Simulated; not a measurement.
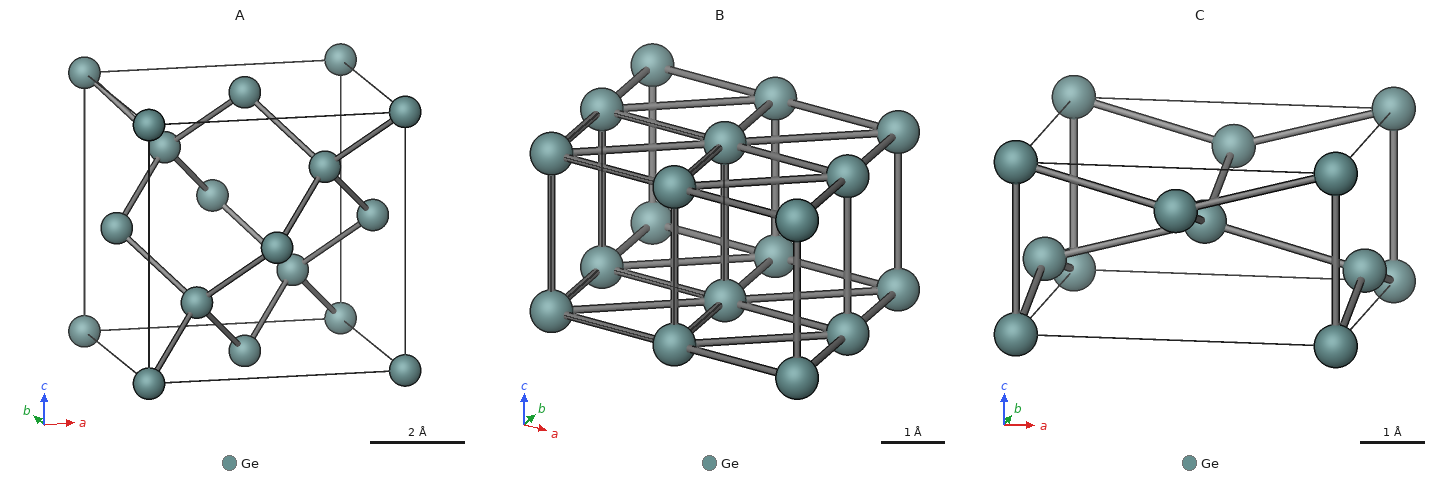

Three structures of Ge, each relaxed (cell and atoms) at zero pressure; conventional cells in solid outline, small ones repeated, each panel with its own scale. Alike in all runs: unnamed code; functional PBEsol; potentials all-electron LAPW, scalar-relativistic; basis error allowed 0.001 eV/atom; occupations fermi-dirac, width 0.05 eV; no spin polarisation; no spin-orbit coupling.

Question: Give the type and space group of each panel.

Answer: A: diamond, Fd-3m; B: simple hexagonal, P6/mmm; C: β-tin type, I4₁/amd.

Question: Which of these is lowest in energy, and how far above it do the others lie?

Answer: A, then C (+160 meV/atom) and B (+183 meV/atom), static energies at zero smearing.

Question: Could pressure favour another of these structures?

Answer: C is denser (18.4 against 22.9 Å³/atom), so pressure favours it. Setting PΔV equal to ΔE at fixed volumes gives a first estimate of 5.7 GPa for the crossing; compression of both forms, other phases and heat would move it.

Question: Collect the results in a table.

Answer:
| panel | space group | E − E(lowest) (meV/atom) | volume (Å³/atom) |
| --- | --- | --- | --- |
| A | Fd-3m | 0 | 22.9 |
| C | I4₁/amd | 160 | 18.4 |
| B | P6/mmm | 183 | 18.4 |

The starts are database entries or structure types tried for this composition, and the most stable form need not be among them.

Time and hardware: 3 timed runs behind this (PBEsol cell relaxation; inputs of 2 atoms) needed 6.2 s to 4.8 min of wall time each, on one thread of AMD EPYC 9R45 (Zen 5) or Arm Neoverse V2. Launch command: `dft run input.yaml --threads 1 --pin off --max-ram 3072MiB --backend cpu --events-out ev --progress --plain --runs-dir out`. The hosts were shared with other jobs. The program was a development build.
